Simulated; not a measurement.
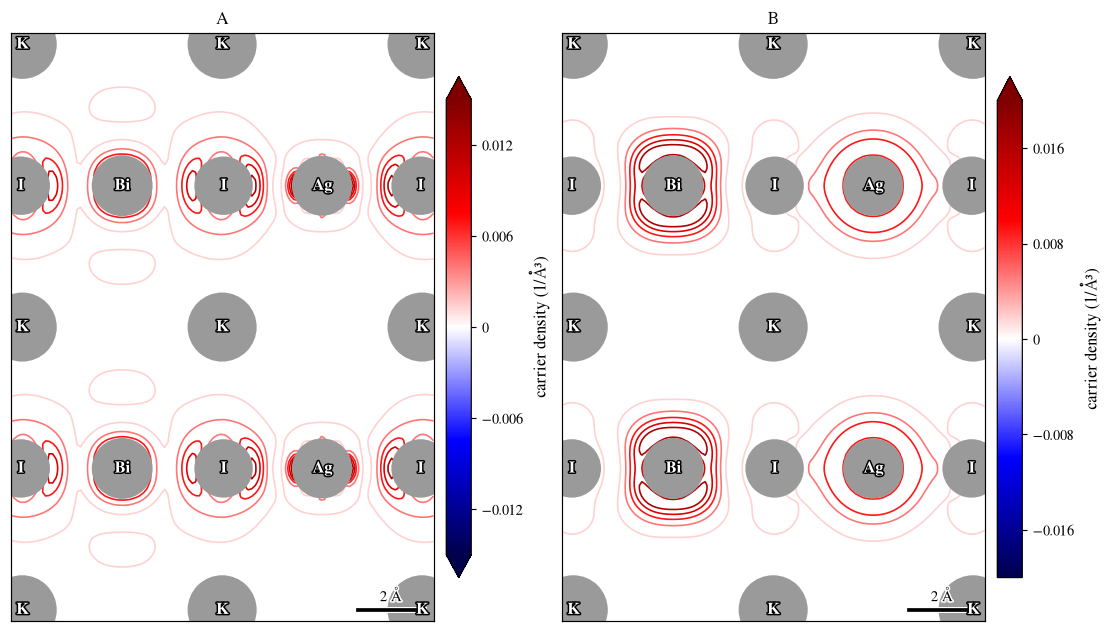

K2AgBiI6, doped once with holes and once with electrons (1 e in the calculation's cell of 10 atoms, uniform background, atoms fixed). Each panel shows the carrier's density (positive where it sits) on the (110) plane of the conventional cell; grey discs cover the cores. Cores are masked to 1.0 Å (K), 0.9 Å (Ag), 0.9 Å (Bi) and 0.9 Å (I). This is very heavy doping.

Space group Fm-3m. The cell comes from a database of computed structures, not from a measurement.

The calculation used DFT PBE, scalar-relativistic, plane waves, PAW.

> Tell the hole from the electron.

A is the hole: outside the cores it is densest at the edge of the masked core of I; it divides as I about 85 %, Ag little, Bi little and K little. B is the electron: outside the cores it is densest 1.1 Å from a bismuth nucleus; it divides as I about 70 %, Bi about 15 %, Ag about 10 % and K little. Shares are sums over atomic cells sized by the Bader volumes, which fill 15 % (K), under 10 % (Ag), under 10 % (Bi) and 75 % (I) of the cell, so only an excess over these marks a preference; they are shares of the net change, screening included, and the band-edge orbitals themselves can be more concentrated.

Run times: 3 timed runs behind this (inputs of 10 atoms) took 57 to 60 s of wall time each, on 2 threads of Arm Neoverse N1. Launch command: `dft run input.yaml --threads 2 --pin off --max-ram 4096MiB --backend cpu --events-out ev --progress --plain --runs-dir out`. The hosts were shared, and the program was a development build.
